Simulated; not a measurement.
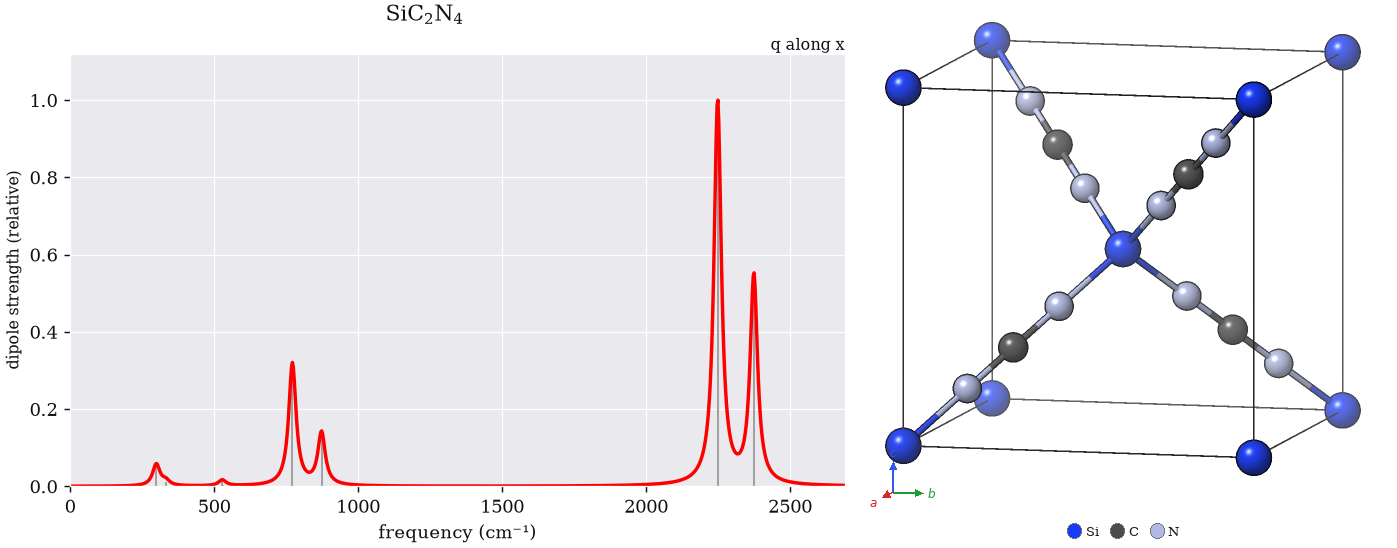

The figure shows the polar optical modes, transverse and longitudinal, approaching the zone centre along x for SiC₂N₄, space group Pn-3m (No. 224). Lines are broadened by Lorentzians of 31 cm⁻¹ full width; the spectrum is scaled to its strongest line. Modes with imaginary frequency are left out of the spectrum. The conventional cell is drawn beside the plot.

Starting cell:
```xyz
14
Lattice="6.6683 0.0000 0.0000 0.0000 6.6683 0.0000 0.0000 0.0000 6.6683" Properties=species:S:1:pos:R:3 pbc="T T T"
Si    0.0000    0.0000    0.0000
Si    3.3342    3.3342    3.3342
C     5.0013    5.0013    5.0013
C     5.0013    1.6671    1.6671
C     1.6671    1.6671    5.0013
C     1.6671    5.0013    1.6671
N     5.6980    5.6980    5.6980
N     4.3045    2.3638    2.3638
N     0.9704    0.9704    5.6980
N     2.3638    4.3045    2.3638
N     5.6980    0.9704    0.9704
N     4.3045    4.3045    4.3045
N     0.9704    5.6980    0.9704
N     2.3638    2.3638    4.3045
```

Computed with an electronic-structure code: optical phonons of an insulator on the approach to the zone centre along x, y and z with the field of polar modes, imaginary frequencies are negative; plane waves with PAW datasets. Level: PBEsol, no spin polarisation.

```tsv
setting	value
wave cutoff	420 eV
k mesh	4×4×4
occupations	fixed
pressure	0 GPa
```

Which of the stronger lines are transverse and which longitudinal?

Answer. The transverse (TO, twofold) lines lie at 299.1, 771.6 and 2248.1 and the longitudinal (LO) ones at 872.7 and 2373.8 cm⁻¹, the same along x, y and z by the cubic symmetry.

Timing: the PBEsol phonon run behind this took 18 s of wall time on 4 threads of AMD EPYC 9R45 (Zen 5), with a peak memory of 1.8 GiB. The command was `dft run input.yaml --threads 4 --pin off --max-ram 12288MiB --backend cpu --events-out ev --progress --plain --runs-dir out`. The host was shared, so the time is rough. The program was a development build.
